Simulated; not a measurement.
# Run report: LiNbO$_{3}$, single-point calculation (part 2 of 2)

LiNbO$_{3}$ (slab, 30 atoms in the cell); DFT PBEsol, scalar-relativistic, plane waves, PAW, no spin polarisation; cutoff 420 eV, 5×5×1 k-mesh, Gaussian smearing of 0.05 eV. The structure derives from an entry of the Crystallography Open Database. It belongs to a series of runs on one base structure; here: (0 1 2) slab cut from the bulk.

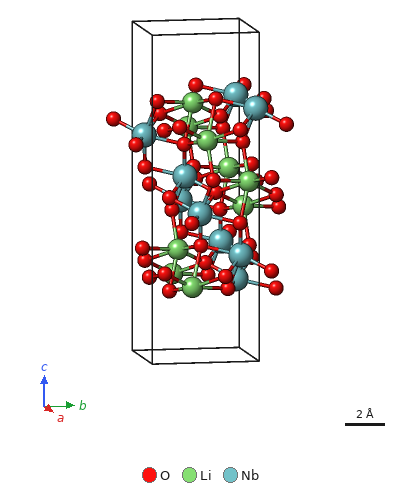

**Figure 1.** The structure (ball-and-stick view of the cell of the calculation, with the vacuum cut short, seen slightly off an axis; bonded neighbours outside the cell are drawn too). An atom can appear more than once, as a periodic image.

**Output, continued**
```
--- Stress (GPa, compression-positive) ---
       -1.666837      -1.101947      -0.459250
       -1.101947      -3.830243      -0.165101
       -0.459250      -0.165101      -1.255019
  P = ⅓ Tr σ = -2.2507 GPa (-22.507 kbar)
--- Band table (eV; the first three rows and the last of 13) ---
  k-point 0: bands = ["-54.8448", "-54.8447", "-54.6692", "-54.6566", "-54.6392", "-54.5917", "-42.7449", "-42.7376", "-42.7123", "-42.7123", "-42.3202", "-42.3202", "-31.3955", "-31.3941", "-31.2716", "-31.2456", "-31.2148", "-31.0915", "-31.0760", "-30.9489", "-30.9456", "-30.8852", "-30.8754", "-30.8323", "-30.8082", "-30.7776", "-30.7535", "-30.7441", "-30.7295", "-30.7109", "-17.5891", "-17.3273", "-17.0873", "-16.8598", "-16.7727", "-16.7249", "-16.7223", "-16.6840", "-16.4340", "-16.4178", "-16.3035", "-16.2024", "-16.1592", "-16.1000", "-15.9867", "-15.9611", "-13.8484", "-13.8481", "-5.2145", "-4.9627", "-4.9202", "-4.6805", "-4.5691", "-4.5503", "-4.4600", "-4.4285", "-4.3375", "-4.3218", "-4.2432", "-4.1583", "-3.9479", "-3.8631", "-3.8226", "-3.7093", "-3.6817", "-3.5840", "-3.3726", "-3.2467", "-3.2177", "-3.1831", "-3.0484", "-3.0038", "-2.6318", "-2.6025", "-2.5043", "-2.4856", "-2.4537", "-2.4427", "-2.1578", "-2.0826", "-2.0228", "-1.8937", "-1.7715", "-1.7475", "-1.5990", "-1.5807", "-1.5056", "-1.4375", "-1.4103", "-1.3537", "-1.2126", "-1.2064", "-1.1682", "-1.1159", "-1.0043", "-0.9643", "0.0236", "0.0271", "0.3073", "0.3186", "0.9083", "0.9099", "2.9153", "2.9226", "3.1160", "3.1389", "3.2715", "3.3815", "3.4947", "3.5529", "3.7186", "3.8023", "3.9643", "3.9826", "4.0331", "4.1128", "4.1272", "4.2097", "4.3664", "4.4433", "4.4785", "4.5345", "5.6628", "5.7610", "6.3630", "6.6836", "6.9062", "7.2688", "7.2934", "7.4581", "7.5285", "7.5635"]
  k-point 1: bands = ["-54.8448", "-54.8447", "-54.6691", "-54.6566", "-54.6393", "-54.5917", "-42.7449", "-42.7376", "-42.7123", "-42.7123", "-42.3202", "-42.3202", "-31.3953", "-31.3940", "-31.2716", "-31.2462", "-31.2153", "-31.0915", "-31.0762", "-30.9501", "-30.9473", "-30.8853", "-30.8752", "-30.8313", "-30.8079", "-30.7774", "-30.7537", "-30.7441", "-30.7285", "-30.7106", "-17.5374", "-17.3007", "-17.0930", "-16.8918", "-16.7685", "-16.7364", "-16.7090", "-16.6720", "-16.4519", "-16.4217", "-16.3222", "-16.2148", "-16.1686", "-16.1009", "-16.0045", "-15.9347", "-13.8519", "-13.8517", "-5.1192", "-4.8884", "-4.8561", "-4.7890", "-4.6084", "-4.5400", "-4.4741", "-4.4446", "-4.3538", "-4.3243", "-4.2632", "-4.1008", "-3.8729", "-3.8497", "-3.8094", "-3.6845", "-3.6308", "-3.5513", "-3.4386", "-3.2865", "-3.2581", "-3.1927", "-3.0758", "-2.9344", "-2.7906", "-2.6851", "-2.6243", "-2.5608", "-2.3666", "-2.3197", "-2.2055", "-2.0951", "-1.9862", "-1.9012", "-1.7813", "-1.6889", "-1.6522", "-1.5894", "-1.5592", "-1.4410", "-1.4133", "-1.3294", "-1.2487", "-1.2143", "-1.1487", "-1.1065", "-1.0408", "-0.9767", "0.0582", "0.0690", "0.3227", "0.3314", "0.8516", "0.8536", "2.9209", "2.9292", "3.0928", "3.1208", "3.2631", "3.3956", "3.4961", "3.5087", "3.7355", "3.8552", "3.9686", "4.0062", "4.0602", "4.1242", "4.1367", "4.2553", "4.3715", "4.4474", "4.4863", "4.5482", "5.8078", "5.8898", "6.5647", "6.8288", "7.0232", "7.2165", "7.2850", "7.3459", "7.4475", "7.5684"]
  k-point 2: bands = ["-54.8448", "-54.8447", "-54.6689", "-54.6565", "-54.6395", "-54.5918", "-42.7449", "-42.7376", "-42.7123", "-42.7123", "-42.3202", "-42.3202", "-31.3951", "-31.3940", "-31.2717", "-31.2472", "-31.2161", "-31.0915", "-31.0764", "-30.9518", "-30.9503", "-30.8853", "-30.8748", "-30.8296", "-30.8074", "-30.7770", "-30.7546", "-30.7433", "-30.7269", "-30.7101", "-17.4238", "-17.2617", "-17.1362", "-16.9336", "-16.7671", "-16.7152", "-16.6908", "-16.6628", "-16.4733", "-16.4391", "-16.3969", "-16.2139", "-16.1856", "-16.1039", "-16.0114", "-15.9069", "-13.8574", "-13.8572", "-5.0312", "-4.9275", "-4.8087", "-4.6979", "-4.6097", "-4.5851", "-4.5501", "-4.3967", "-4.2976", "-4.2303", "-4.1569", "-4.0821", "-4.0331", "-3.8262", "-3.6925", "-3.6405", "-3.5747", "-3.5213", "-3.4408", "-3.3442", "-3.3097", "-3.2452", "-3.0072", "-2.9207", "-2.8796", "-2.8055", "-2.7702", "-2.6703", "-2.5196", "-2.3579", "-2.2479", "-2.1092", "-2.0130", "-1.8479", "-1.8161", "-1.7758", "-1.6752", "-1.6145", "-1.4464", "-1.4149", "-1.3704", "-1.2907", "-1.2432", "-1.2330", "-1.1769", "-1.1303", "-1.0527", "-1.0009", "0.1477", "0.1612", "0.3496", "0.3520", "0.7523", "0.7541", "2.9340", "2.9443", "3.0623", "3.0729", "3.2413", "3.4066", "3.4773", "3.5263", "3.7808", "3.9102", "3.9624", "4.0305", "4.0806", "4.1304", "4.1693", "4.3010", "4.3963", "4.4338", "4.5164", "4.5820", "6.2115", "6.2507", "6.7624", "6.8775", "6.9030", "7.0666", "7.2901", "7.3694", "7.5352", "7.5489"]
  k-point 12: bands = ["-54.8405", "-54.8405", "-54.6648", "-54.6622", "-54.6273", "-54.6113", "-42.7423", "-42.7401", "-42.7123", "-42.7122", "-42.3202", "-42.3202", "-31.3647", "-31.3601", "-31.2720", "-31.2651", "-31.2188", "-31.1756", "-31.0272", "-30.9604", "-30.9133", "-30.9059", "-30.8736", "-30.8505", "-30.7988", "-30.7817", "-30.7712", "-30.7583", "-30.7119", "-30.6990", "-17.2302", "-17.0842", "-16.9818", "-16.9708", "-16.8658", "-16.8359", "-16.7691", "-16.7202", "-16.4742", "-16.4512", "-16.3448", "-16.2965", "-16.2825", "-16.2212", "-15.8846", "-15.8689", "-13.8491", "-13.8489", "-5.1397", "-5.1087", "-4.9691", "-4.9109", "-4.7527", "-4.6924", "-4.6073", "-4.5507", "-4.4915", "-4.4238", "-4.3594", "-4.2540", "-4.1681", "-3.9760", "-3.8551", "-3.7535", "-3.5338", "-3.3544", "-3.3175", "-3.2497", "-3.1226", "-3.0194", "-2.9171", "-2.7874", "-2.6333", "-2.5503", "-2.5120", "-2.2681", "-2.2218", "-2.0886", "-2.0798", "-2.0132", "-1.9313", "-1.8328", "-1.7472", "-1.7204", "-1.6191", "-1.5459", "-1.4802", "-1.4632", "-1.3745", "-1.3354", "-1.2666", "-1.2142", "-1.2047", "-1.1809", "-1.0657", "-1.0456", "0.0121", "0.0145", "0.3894", "0.3972", "0.8313", "0.8320", "2.7123", "2.7230", "2.9390", "2.9847", "3.2060", "3.2287", "3.3882", "3.4276", "3.6267", "3.7708", "3.9384", "4.0796", "4.1462", "4.1685", "4.2316", "4.2521", "4.4053", "4.4973", "4.6414", "4.6535", "6.4447", "6.4890", "6.7763", "7.0439", "7.0674", "7.2091", "7.2154", "7.3124", "7.4301", "7.7293"]
```

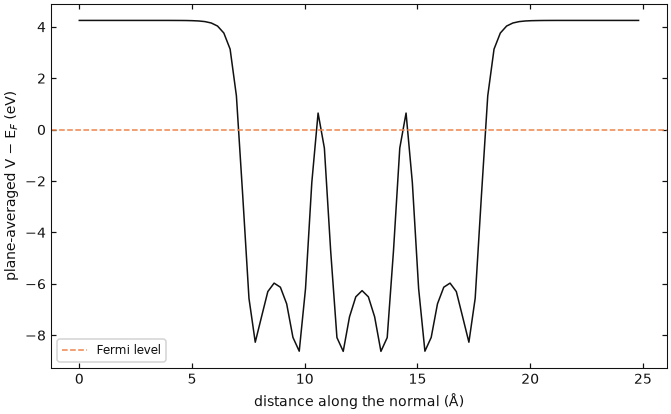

**Figure 2.** Plane average of the electrostatic potential energy of an electron across the cell, from the Fermi level. The vacuum level lies 4.25 eV above the Fermi level.

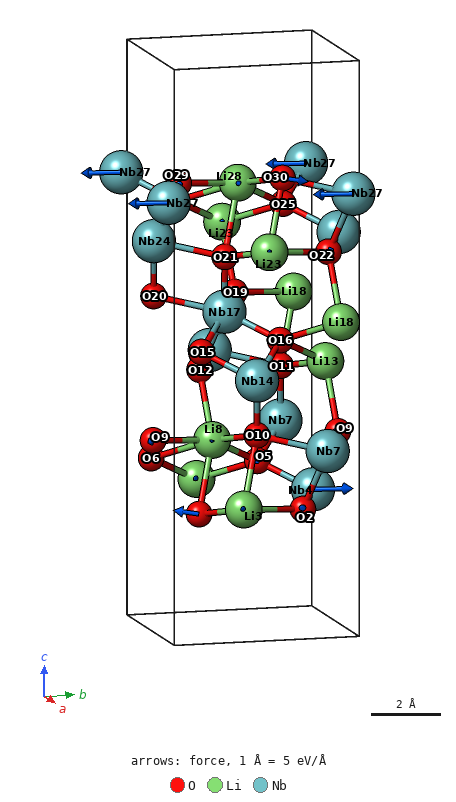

**Figure 3.** Forces on the atoms as blue arrows (ball-and-stick view of the cell of the calculation, with the vacuum cut short, seen slightly off an axis; atoms are numbered from 1 in the order of the input); the smallest are left out. The largest act on Nb4, Nb27 (6.58 eV/Å); O1, O30 (3.92 eV/Å). The geometry is not a stationary point of this energy.

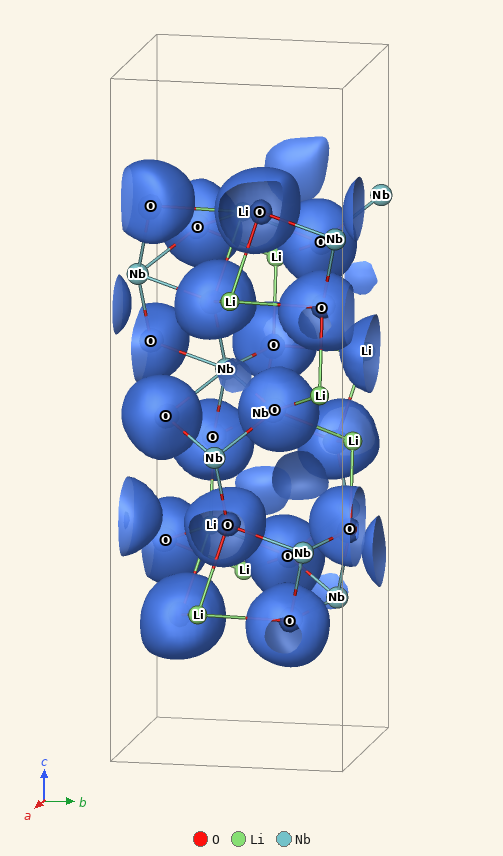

**Figure 4.** Isosurface of the ELF at 0.6 (blue), seen slightly off an axis. Only the valence region is drawn (cores and ρ < 0.01 e/Å³ removed). Sticks mark near contacts. Profiles from the grid: Nb–O (1.89 Å): the ELF peaks at about 0.80 in the valence shell of O, 0.5 Å from its nucleus, and drops to about 0.30 between the two atoms. Li–O (2.14 Å): the ELF is about 0.50 at the midpoint. In a PAW calculation such maps are meaningful between the atoms, not at the nuclei.

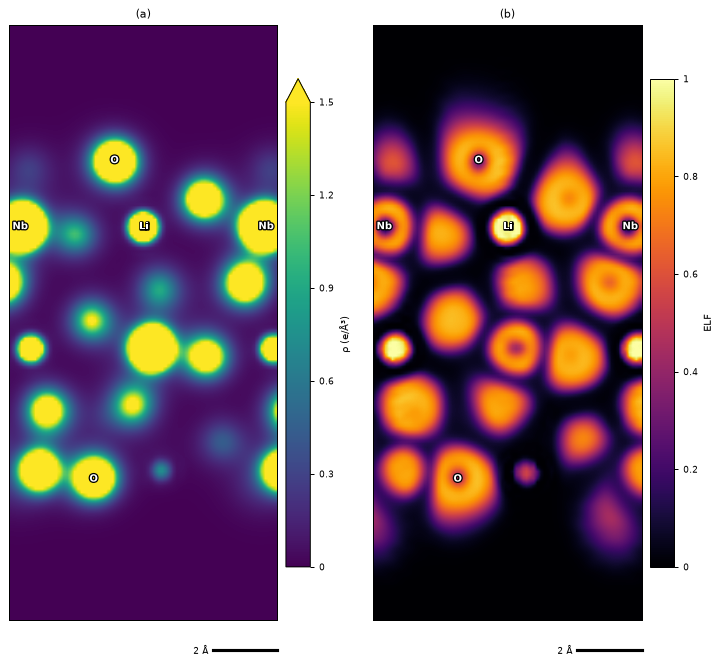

**Figure 5.** (a) valence electron density; (b) electron localisation function on the (110) plane of the calculation cell, a cut from vacuum to vacuum. Atoms in the plane: O, Li and Nb. Li–O (2.24 Å): ρ at the midpoint is about 0.2 e/Å³; the ELF is about 0.45 at the midpoint. The density dies away to nearly zero in the vacuum. The strong features right at Li and Nb lie inside the PAW spheres (semicore, d or f shells) and say nothing about bonding.

Time and hardware: the PBEsol single point behind this (30 atoms in its input) took 28 s (wall time) on 4 threads of Intel Xeon 6975P-C (Granite Rapids), with a peak memory of 2.6 GiB. The command was `dft run input.yaml --threads 4 --pin off --max-ram 10240MiB --backend cpu --events-out ev --progress --plain --runs-dir out`. The host was shared with other jobs. The program was a development build.
